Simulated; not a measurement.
## BN: single-point calculation

System: BN (I-4m2, 2 atoms in the cell).
Method: DFT r2SCAN, scalar-relativistic, plane waves, PAW, no spin polarisation.

The structure derives from a Materials Project entry. It belongs to a series of runs on one base structure; here: strain +0.0525 x Voigt [0, 0, 1, 0, 0, 0], atoms carried along. Figures and captions count atoms from 1; the log counts them from 0 in places.

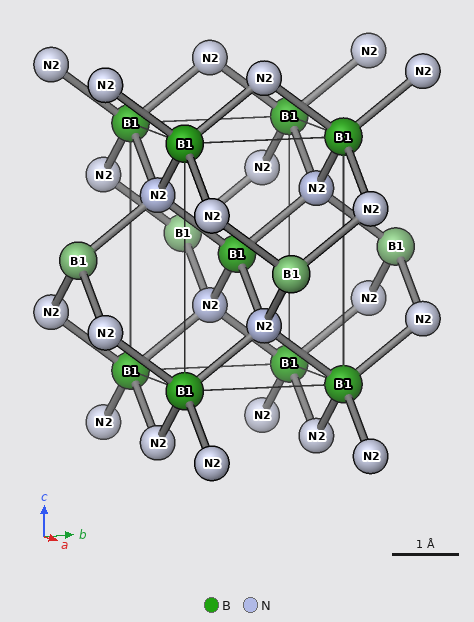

Fig. 1: The structure as given in the input (ball-and-stick view of the cell 2 times as large as that of the calculation, set on its symmetry axes, seen slightly off an axis; neighbours outside the cell are drawn fainter; atoms are numbered from 1 in the order of the input). An atom can appear more than once, as a periodic image. Near neighbours in the periodic cell (some may lie outside the picture): B has 4 N at 1.59 Å; N has 4 B at 1.59 Å.

## Results in brief

- outcome: converged
- space group (tolerance 0.01 Å): I-4m2 (119)
- electrons treated: 8
- free energy: −543.9266 eV
- Fermi energy: 12.700 eV
- gap on the k-point mesh: 4.48 eV
- pressure: −18.21 GPa
- largest force (length of the vector): under 0.001 eV/Å
- hardware: 1 thread of Intel Xeon (Granite Rapids), 32 GiB of memory available, shared host
- wall time: 2.4 s
- peak memory: 0.39 GiB

## The input
```yaml
crystal:
  lattice:
    - [0.0, 1.8048137558, 1.899566478]
    - [1.8048137558, 0.0, 1.899566478]
    - [1.8048137558, 1.8048137558, 0.0]
  atoms:
    - { symbol: B, position: [0.0, 0.0, 0.0] }
    - { symbol: "N", position: [0.75, 0.75, 0.75] }
basis:
  ecutwfc: 500
kpoints:
  mp_grid: { grid: [12, 12, 12] }
hamiltonian:
  xc: r2scan
scf:
  occupations: { method: gaussian, width: 0.05 }
output:
  forces: true
  stress: true
  eigenvalues: true
  write_density: true
  write_potential: true
  elf: true
  volumetric_format: npy
```

Launch command:
```bash
dft run input.yaml --threads 1 --pin off --max-ram 2560MiB --backend cpu --events-out ev --progress --plain --runs-dir out
```

## Log
```
Engine: dft, x86_64-unknown-linux-gnu
Pseudopotentials: kind: paw
Pseudopotential: B, paw, valence charge 3, recommended cutoff 500 eV (meta_gga), B.paw
Pseudopotential: N, paw, valence charge 5, recommended cutoff 500 eV (meta_gga), N.paw
Functional definition: r2SCAN
  parameter k0 = 0.174
  parameter k1 = 0.065
  parameter a1 = 4.9479
  exchange = r2scan_x(k0 = k0, k1 = k1, a1 = a1)
  correlation = r2scan_c
Crystal: 2 atoms, lattice volume = 12.375 Å³
Basis set: ecut = 500 eV, 315 PW (Γ), exchange–correlation on 80×80×80 points (64 copies of the dense FFT grid, shifted against one another)
Bands: 8, of which v1, the nominal top of the filled ones, is band 4 counted from 1 (3 counted from 0)
Symmetry: 8 space group operations
Space group: I-4m2 (ITA 119), of the structure as read, at distance tolerance 2.3e-5 Å
k-points: 163 of 1728 (time reversal used)
Non-local potential: B, projectors of the file, l = 0: 2, l = 1: 2, l = 2: 1
Non-local potential: N, projectors of the file, l = 0: 2, l = 1: 2, l = 2: 1
PAW form: soft (Blöchl's): semilocal exchange-correlation on the pseudo side does not see the compensation charge
PAW frozen core: B, regenerated for the run's functional (the file was generated under x = pbe(κ = 0.804, μ = 0.2195149727645171), c = pbe(β = 0.06672455060314922))
PAW frozen core: N, regenerated for the run's functional (the file was generated under x = pbe(κ = 0.804, μ = 0.2195149727645171), c = pbe(β = 0.06672455060314922))
PAW one-centre angular grid: B, 302 points (default); XC on 160 Gauss nodes
PAW one-centre angular grid: N, 302 points (default); XC on 160 Gauss nodes
Initial density: superposition of atomic densities (neutral atoms: chi_scale 0, normalization atom), corrected by the library's trained network
Initial wavefunctions: pseudopotential atomic-orbital guess
Functional: x = r2scan, c = r2scan; τ floored in thin density (d = 2e-4 eV/Å³)
SCF iter   1: F=—  HF=-543.841659 eV  |F-HF|=—  |Δ(HF+E_count)|=         —  Δρ=1.18e-2  dr2=1.35e-2  dr2_τ=2.86e-1  ethr=1.77e-3  ⟨swp⟩=4.5  Hψ=8590  notcnv=0
preconditioner: auto → none  [insulator: Δε(μ)=4.442 eV  Ē_g=20.607 eV  σ=0.050 eV  W_gap=1.00  n_scr=0 (ndim 8)  ℏωp=29.9 eV  f_vac=0.000  D(μ)=0.00/eV (n_scr^D=0)  ε∞_Penn≈3.1]
SCF iter   2: F=—  HF=-543.926363 eV  |F-HF|=—  |Δ(HF+E_count)|=   8.47e-2  Δρ=6.33e-3  dr2=1.74e-3  dr2_τ=2.78e-4  ethr=1.69e-4  ⟨swp⟩=2.0  Hψ=3912  notcnv=0
SCF iter   3: F=—  HF=-543.926619 eV  |F-HF|=—  |Δ(HF+E_count)|=   2.56e-4  Δρ=1.93e-3  dr2=1.77e-4  dr2_τ=3.22e-5  ethr=2.17e-5  ⟨swp⟩=1.4  Hψ=1424  notcnv=0
SCF iter   4: F=—  HF=-543.926639 eV  |F-HF|=—  |Δ(HF+E_count)|=   1.98e-5  Δρ=2.04e-4  dr2=3.38e-6  dr2_τ=3.02e-7  ethr=2.21e-6  ⟨swp⟩=2.0  Hψ=1956  notcnv=0
SCF iter   5: F=—  HF=-543.926639 eV  |F-HF|=—  |Δ(HF+E_count)|=   2.06e-7  Δρ=7.32e-5  dr2=5.21e-7  dr2_τ=2.31e-8  ethr=4.23e-8  ⟨swp⟩=2.6  Hψ=1946  notcnv=0
SCF iter   6: F=-543.926639 eV  HF=-543.926639 eV  |F-HF|=2.69e-9  |Δ(HF+E_count)|=   5.44e-8  Δρ=1.35e-5  dr2=1.63e-8  dr2_τ=3.98e-10  ethr=1.25e-9  ⟨swp⟩=9.0  Hψ=9058  notcnv=0
SCF 1 converged in 6 iterations: F = -543.926639 eV  dr2 = 1.63e-8
  greatest PAW one-centre occupation: 0.792 electrons in one spin orbital (limit 2), on the N atom at site 1 (counted from 0), in its partial waves of l = 0
```

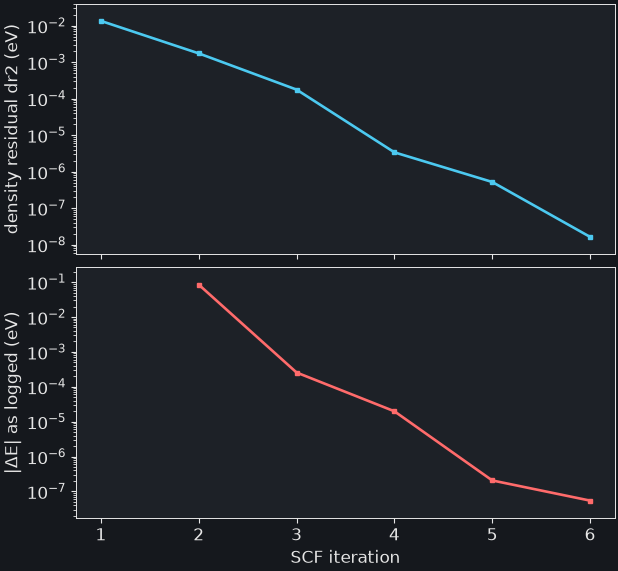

Fig. 2: Convergence of the self-consistent field: density residual dr2 and size of the energy change against the SCF iteration. The residual falls at every step.

```
SCF converged after 6 iterations
Free energy (F): -543.926639 eV
Harris-Foulkes:  -543.926639 eV  (|F-HF|=2.69e-9)
Internal energy: -543.926639 eV  (E = F + TS)
E sigma→0 (E₀):  -543.926639 eV
Fermi energy:    12.700326 eV
--- Per-component energies (eV) ---
  E_band       = 18.034976
  E_kinetic    = 183.092658
  E_local      = -179.460781  (includes V_loc(G=0)·N_el)
  E_nonlocal   = 55.449477
  E_hartree    = 50.765518
  E_xc         = -91.592032
  E_vxc        = -126.748032  (∫ρ·V_xc dr)
  E_paw        = -209.160749  (= ΣΔE_a)
  E_vpaw       = -22.790322  (= ΣTr[D̂ρ^β])
  E_aug_tail   = 0.000018  (compensation charges beyond the density's cutoff)
  E_vtau       = 6.962369  (kinetic-family band-sum trace: ∫τ·v_τ [+ j·A + Jᵃ·Aᵃ] dr)
  E_ewald      = -352.972741
  E_core_change = -0.048007  (= ΣΔE_core)
  E_smearing   = -0.000000  (= −TS)
  E_closure    = 0.000000  (closes the sum)
  Σ components = -543.926639   (vs F -543.926639, Δ=0.00e0)
--- Forces (eV/Å), atoms counted from 1 ---
  atom   1  B      0.00000000    -0.00000000     0.00000000
  atom   2  N     -0.00000000    -0.00000000     0.00000000
  max |Σ_I F_I| component: 5.55e-16 eV/Å
--- Stress (GPa, compression-positive) ---
       -6.955959      -0.000000       0.000000
       -0.000000      -6.955959      -0.000000
        0.000000      -0.000000     -40.721773
  P = ⅓ Tr σ = -18.2112 GPa (-182.112 kbar)
--- Band table (eV; the first three rows and the last of 163) ---
  k-point 0: bands = ["-10.4785", "9.9164", "10.4597", "10.4597", "19.5102", "19.5102", "19.8769", "20.4816"]
  k-point 1: bands = ["-10.3100", "9.2734", "9.9864", "10.3032", "19.5771", "19.7886", "20.1599", "21.1656"]
  k-point 2: bands = ["-9.8117", "7.2248", "9.4376", "9.9203", "19.7002", "20.4622", "20.7615", "22.6804"]
  k-point 162: bands = ["-5.4247", "0.7841", "5.8923", "5.8923", "15.8164", "20.6435", "28.7083", "28.7083"]
```

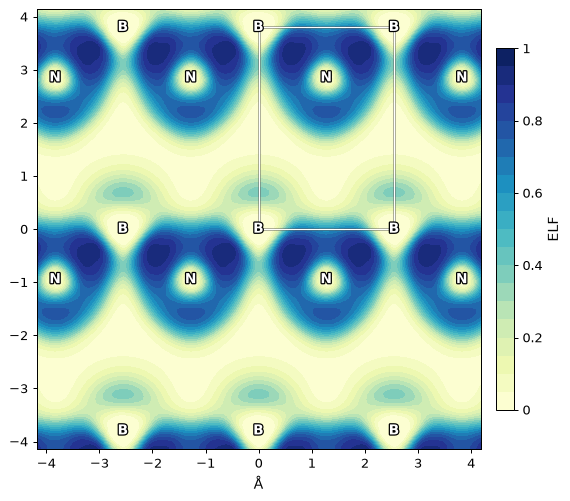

Fig. 3: ELF on the (010) plane of the conventional cell. The plotted fields are those of the smooth pseudo-waves, so they aren't physical inside the PAW spheres.

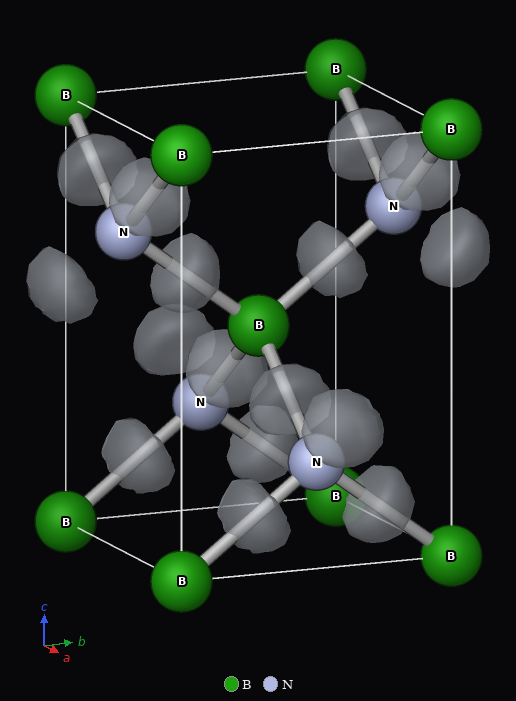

Fig. 4: Isosurface of the ELF at 0.85 (grey), seen slightly off an axis. Only the valence region is drawn (cores and ρ < 0.01 e/Å³ removed). Sticks mark near contacts. The outline is the cell set on symmetry axes. The ELF exceeds this value in eight regions between bonded B–N atoms (shared pairs), counted in one cell of 4 atoms.
